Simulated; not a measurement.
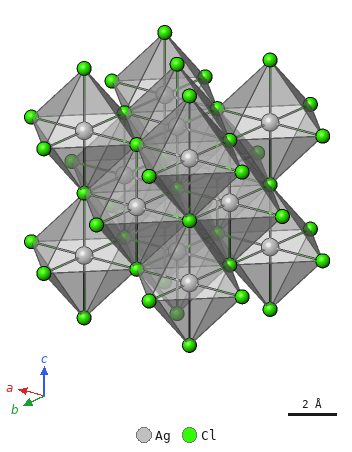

This is the input geometry for a relaxation of a crystal of AgCl (built on the database_225 type). The picture is a polyhedral view of the conventional cell (4 times the calculation's cell), seen from a free direction. Lengths and directions refer to the drawn axes.

Case: structure listed in a database for this formula (Fm-3m, No. 225).

Computed with DFT PBE, scalar-relativistic, plane waves, PAW.

The input:
```yaml
crystal:
  lattice:
    - [0.0, 2.7726629968, 2.7726629968]
    - [2.7726629968, 0.0, 2.7726629968]
    - [2.7726629968, 2.7726629968, 0.0]
  atoms:
    - { symbol: Ag, position: [0.0, 0.0, 0.0] }
    - { symbol: Cl, position: [0.5, 0.5, 0.5] }
basis:
  ecutwfc: 420
kpoints:
  mp_grid: { grid: [8, 8, 8] }
hamiltonian:
  xc: pbe
scf:
  occupations: { method: gaussian, width: 0.02 }
output:
  forces: true
  stress: true
  eigenvalues: true
relax:
  adjacent_minimum: "off"
  f_tol: 0.01
  max_steps: 80
  cell: { stress_tol: 0.05 }
```

Launched with:
```bash
dft run input.yaml --threads 1 --pin off --max-ram 2560MiB --backend cpu --events-out ev --progress --plain --runs-dir out
```

Question: Where does the relaxation end?

Answer: The atoms keep their places relative to the cell (all moves are under 0.005 Å). Cell: a = b = c 5.545 → 5.612 Å (+1.2 %). Volume +3.7 %. Among the contacts that change: Ag1–Cl2 2.773 → 2.806 Å. The space group stays Fm-3m (No. 225). Over 2 accepted moves (3 points after the start) the energy falls by 3.8 meV per atom. All forces vanish by symmetry, so only the cell relaxes. The pressure goes from 1.64 to −0.01 GPa. At 1 point the geometry stayed and the basis and grid were re-selected for the new cell (energy shift of 0.2 meV per atom at most each time). The run took 2.3 s on 1 thread of AMD EPYC 9R45 96-Core Processor (Zen 5), on a shared host, peak memory 0.38 GiB.

The end point in the same view:

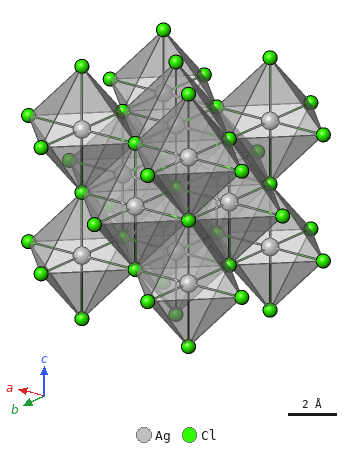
